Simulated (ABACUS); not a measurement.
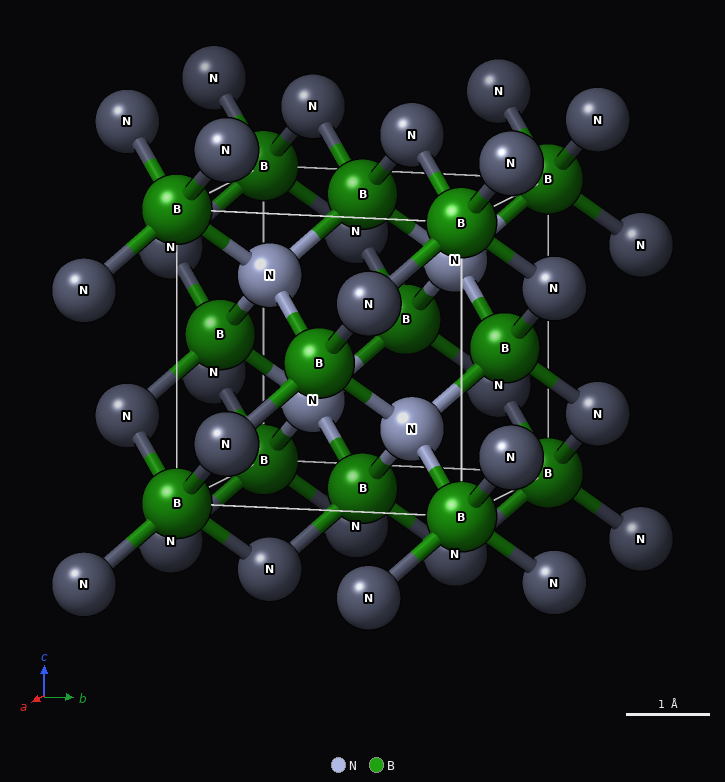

**Figure 1.** The structure (ball-and-stick view of the cell 4 times as large as that of the calculation, set on its symmetry axes, seen slightly off an axis; neighbours outside the cell are drawn fainter). Near neighbours in the crystal (not all of them lie inside the picture): N has 4 B at 1.57 Å; B has 4 N at 1.57 Å.

# BN: band-structure run (part 1 of 2)

BN (F-43m, 2 atoms in the cell), computed with Kohn-Sham DFT of a periodic cell, MS2, SG15 ONCV 1.2 PBE, no spin polarisation (ABACUS 3.10.1).

The structure derives from a Materials Project entry.

## The program's output
```
ABACUS v3.10.1

               Atomic-orbital Based Ab-initio Computation at UStc

 ------------------------------------------------------------------------------------

 READING GENERAL INFORMATION
                           global_out_dir = OUT.BN/
                           global_in_card = INPUT
                               pseudo_dir = ./
                              orbital_dir =
                                    DSIZE = 4
                                    GSIZE = 1

 READING UNITCELL INFORMATION
                                    ntype = 2
                  lattice constant (Bohr) = 1.88973
              lattice constant (Angstrom) = 1

 READING ATOM TYPE 1
                               atom label = N
                      L=0, number of zeta = 1
                      L=1, number of zeta = 1
                      L=2, number of zeta = 1
             number of atom for this type = 1

 READING ATOM TYPE 2
                               atom label = B
                      L=0, number of zeta = 1
                      L=1, number of zeta = 1
                      L=2, number of zeta = 1
             number of atom for this type = 1

                        TOTAL ATOM NUMBER = 2
DIRECT COORDINATES
    atom                   x                   y                   z     mag                  vx                  vy                  vz
taud_N1            0.7500000000        0.7500000000        0.7500000000  0.0000        0.0000000000        0.0000000000        0.0000000000
taud_B1            0.0000000000        0.0000000000        0.0000000000  0.0000        0.0000000000        0.0000000000        0.0000000000

                          Volume (Bohr^3) = 80.4305
                             Volume (A^3) = 11.9186

 Lattice vectors: (Cartesian coordinate: in unit of a_0)
                   +0              +1.813              +1.813
               +1.813                  +0              +1.813
               +1.813              +1.813                  +0
 Reciprocal vectors: (Cartesian coordinate: in unit of 2 pi/a_0)
            -0.275786           +0.275786           +0.275786
            +0.275786           -0.275786           +0.275786
            +0.275786           +0.275786           -0.275786
 The esolver type has been set to : ksdft_pw

                PAO radial cut off (Bohr) = 10

 Read in pseudopotential file is N_ONCV_PBE-1.2.upf
                     pseudopotential type = NC
          exchange-correlation functional = PBE
                 nonlocal core correction = 0
                        valence electrons = 5
                                     lmax = 1
                           number of zeta = 0
                     number of projectors = 4
                           L of projector = 0
                           L of projector = 0
                           L of projector = 1
                           L of projector = 1
 XC functional updated to : MGGA_X_MS2+GGA_C_REGTPSS
          exchange-correlation functional = MGGA_X_MS2+GGA_C_REGTPSS
                PAO radial cut off (Bohr) = 10

 Read in pseudopotential file is B_ONCV_PBE-1.2.upf
                     pseudopotential type = NC
          exchange-correlation functional = PBE
                 nonlocal core correction = 0
                        valence electrons = 3
                                     lmax = 1
                           number of zeta = 0
                     number of projectors = 4
                           L of projector = 0
                           L of projector = 0
                           L of projector = 1
                           L of projector = 1
 XC functional updated to : MGGA_X_MS2+GGA_C_REGTPSS
          exchange-correlation functional = MGGA_X_MS2+GGA_C_REGTPSS
     initial pseudo atomic orbital number = 0

 SETUP THE ELECTRONS NUMBER
             electron number of element N = 5
       total electron number of element N = 5
             electron number of element B = 3
       total electron number of element B = 3
            AUTOSET number of electrons:  = 8
                           occupied bands = 4
                                   NBANDS = 14
                                   NLOCAL = 18

 SETUP THE PLANE WAVE BASIS
 energy cutoff for charge/potential (unit:Ry) = 388
            fft grid for charge/potential = [ 32, 32, 32 ]
                        fft grid division = [ 1, 1, 1 ]
        big fft grid for charge/potential = [ 32, 32, 32 ]
                                     nbxx = 8192
                                     nrxx = 8192

 SETUP PLANE WAVES FOR CHARGE/POTENTIAL
                    number of plane waves = 10417
                         number of sticks = 637

 PARALLEL PW FOR CHARGE/POTENTIAL
     PROC   COLUMNS(POT)             PW
        1            159           2604
        2            159           2604
        3            159           2604
        4            160           2605
 --------------- sum -------------------
        4            637          10417
                            number of |g| = 153
                                  max |g| = 34.9866
                                  min |g| = 0.608463

----------- Double Check Mixing Parameters Begin ------------
mixing_type: broyden
mixing_beta: 0.7
mixing_gg0: 1
mixing_gg0_min: 0.1
mixing_ndim: 8
----------- Double Check Mixing Parameters End ------------

 LATTICE VECTORS: (CARTESIAN COORDINATE: IN UNIT OF A0)
                   +0              +1.813              +1.813
               +1.813                  +0              +1.813
               +1.813              +1.813                  +0
                       right hand lattice = 1
                                   NORM_A = 2.56397
                                   NORM_B = 2.56397
                                   NORM_C = 2.56397
                           ALPHA (DEGREE) = 60
                           BETA  (DEGREE) = 60
                           GAMMA (DEGREE) = 60

 The lattice vectors have been changed (STRU_SIMPLE.cif)

(for optimal symmetric configuration:)
                             BRAVAIS TYPE = 3
                     BRAVAIS LATTICE NAME = 03. Cubic F (face-centered)
                                    ibrav = 3
                                    IBRAV = 3
                                  BRAVAIS = FACE CENTERED CUBIC
                       LATTICE CONSTANT A = 3.626
Original cell was already a primitive cell.
                        ROTATION MATRICES = 48
              PURE POINT GROUP OPERATIONS = 24
                   SPACE GROUP OPERATIONS = 24
                                       C2 = 3
                                       C3 = 8
                                       C4 = 0
                                       C6 = 0
                                       S1 = 6
                                       S3 = 0
                                       S4 = 6
                                       S6 = 0
                              POINT GROUP = T_d
                                       C2 = 3
                                       C3 = 8
                                       C4 = 0
                                       C6 = 0
                                       S1 = 6
                                       S3 = 0
                                       S4 = 6
                                       S6 = 0
               POINT GROUP IN SPACE GROUP = T_d

 SETUP K-POINTS
                                    nspin = 1
                   Input type of k points = Monkhorst-Pack(Gamma)
                                   nkstot = 512
                       right hand lattice = 1
(for reciprocal lattice: )
                             BRAVAIS TYPE = 2
                     BRAVAIS LATTICE NAME = 02. Cubic I (body-centered)
                                    ibrav = 2
                       right hand lattice = 1
(for k-lattice: )
                             BRAVAIS TYPE = 2
                     BRAVAIS LATTICE NAME = 02. Cubic I (body-centered)
                                    ibrav = 2
                       right hand lattice = 1
                        ROTATION MATRICES = 48
                               nkstot_ibz = 29
K-POINTS REDUCTION ACCORDING TO SYMMETRY
     IBZ    DIRECT_X    DIRECT_Y    DIRECT_Z  WEIGHT  ibz2bz
       1  0.00000000  0.00000000  0.00000000  0.0020       0
       2  0.12500000  0.12500000  0.12500000  0.0156       1
       3  0.25000000  0.25000000  0.25000000  0.0156       2
       4  0.37500000  0.37500000  0.37500000  0.0156       3
       5  0.50000000  0.50000000  0.50000000  0.0078       4
       6  0.12500000  0.12500000  0.00000000  0.0117       9
       7  0.25000000  0.25000000  0.12500000  0.0469      10
       8  0.37500000  0.37500000  0.25000000  0.0469      11
       9  0.50000000  0.50000000  0.37500000  0.0469      12
      10  0.50000000  0.37500000  0.37500000  0.0469      13
      11  0.37500000  0.25000000  0.25000000  0.0469      14
      12  0.12500000  0.12500000  0.25000000  0.0234      15
      13  0.25000000  0.25000000  0.00000000  0.0117      18
      14  0.37500000  0.37500000  0.12500000  0.0469      19
      15  0.50000000  0.50000000  0.25000000  0.0469      20
      16 -0.37500000  0.37500000  0.37500000  0.0469      21
      17  0.50000000  0.25000000  0.25000000  0.0234      22
      18  0.37500000  0.37500000  0.00000000  0.0117      27
      19  0.50000000  0.50000000  0.12500000  0.0469      28
      20 -0.25000000  0.37500000  0.37500000  0.0234      29
      21  0.50000000  0.50000000  0.00000000  0.0059      36
      22  0.37500000  0.25000000  0.12500000  0.0469      83
      23  0.50000000  0.37500000  0.25000000  0.0938      84
      24  0.50000000  0.37500000 -0.37500000  0.0469      85
      25  0.50000000  0.37500000  0.12500000  0.0469      92
      26  0.50000000  0.37500000 -0.25000000  0.0938      93
      27 -0.37500000  0.37500000  0.25000000  0.0469      94
      28 -0.12500000  0.50000000  0.37500000  0.0234     101
      29  0.50000000  0.25000000 -0.25000000  0.0117     166

                               nkstot now = 29
[... K-POINTS DIRECT COORDINATES: 29 rows ...]

           k-point number in this process = 29
       minimum distributed K point number = 29
[... stars of the k points ...]

[... K-POINTS CARTESIAN COORDINATES: 29 rows ...]

[... K-POINTS DIRECT COORDINATES: 29 rows ...]

 SETUP PLANE WAVES FOR WAVE FUNCTIONS
     energy cutoff for wavefunc (unit:Ry) = 97
              fft grid for wave functions = [ 32, 32, 32 ]
                    number of plane waves = 1837
                         number of sticks = 199

 PARALLEL PW FOR WAVE FUNCTIONS
     PROC   COLUMNS(POT)             PW
        1             50            460
        2             50            460
        3             49            457
        4             50            460
 --------------- sum -------------------
        4            199           1837

 SETUP NONLOCAL PSEUDOPOTENTIALS IN PLANE WAVE BASIS
 N non-local projectors:
 projector 1 L=0
 projector 2 L=0
 projector 3 L=1
 projector 4 L=1
 B non-local projectors:
 projector 1 L=0
 projector 2 L=0
 projector 3 L=1
 projector 4 L=1
      TOTAL NUMBER OF NONLOCAL PROJECTORS = 16

 Init Non-Local PseudoPotential table :
 Init Non-Local-Pseudopotential done.

                                     npwx = 330

 -------------------------------------------
 SELF-CONSISTENT
 -------------------------------------------
                                 init_chg = atomic

 PW ALGORITHM --------------- ION=   1  ELEC=   1--------------------------------

 Density error is 0.122729381636
                          Error Threshold = 0.01
----------------------------------------------------------
     Energy           Rydberg                 eV
----------------------------------------------------------
 E_KohnSham     -25.0287075485       -340.5330362350
 E_Harris       -23.9831657439       -326.3077101951
 E_Fermi        1.2369021560         16.8289171900
----------------------------------------------------------

 PW ALGORITHM --------------- ION=   1  ELEC=   2--------------------------------

 Density error is 0.0340722160338
                          Error Threshold = 0.00153411727044
----------------------------------------------------------
     Energy           Rydberg                 eV
----------------------------------------------------------
 E_KohnSham     -25.0634718438       -341.0060287377
 E_Harris       -25.3921468387       -345.4778814586
 E_Fermi        1.2425993567         16.9064315826
----------------------------------------------------------

 PW ALGORITHM --------------- ION=   1  ELEC=   3--------------------------------

 Density error is 0.00241931859922
                          Error Threshold = 0.000425902700423
----------------------------------------------------------
     Energy           Rydberg                 eV
----------------------------------------------------------
 E_KohnSham     -25.0546450041       -340.8859334229
 E_Harris       -25.0381635964       -340.6616923669
 E_Fermi        1.2310172758         16.7488492877
----------------------------------------------------------

 PW ALGORITHM --------------- ION=   1  ELEC=   4--------------------------------

 Density error is 0.000168628076852
                          Error Threshold = 3.02414824902e-05
----------------------------------------------------------
     Energy           Rydberg                 eV
----------------------------------------------------------
 E_KohnSham     -25.0567948759       -340.9151839292
 E_Harris       -25.0361022562       -340.6336463954
 E_Fermi        1.2371202897         16.8318850513
----------------------------------------------------------

 PW ALGORITHM --------------- ION=   1  ELEC=   5--------------------------------

 Density error is 1.50121576083e-05
                          Error Threshold = 2.10785096064e-06
----------------------------------------------------------
     Energy           Rydberg                 eV
----------------------------------------------------------
 E_KohnSham     -25.0554960543       -340.8975125553
 E_Harris       -25.0636709885       -341.0087382403
 E_Fermi        1.2385332723         16.8511096655
----------------------------------------------------------

 PW ALGORITHM --------------- ION=   1  ELEC=   6--------------------------------

 Density error is 6.8745545792e-08
                          Error Threshold = 1.87651970104e-07
----------------------------------------------------------
     Energy           Rydberg                 eV
```
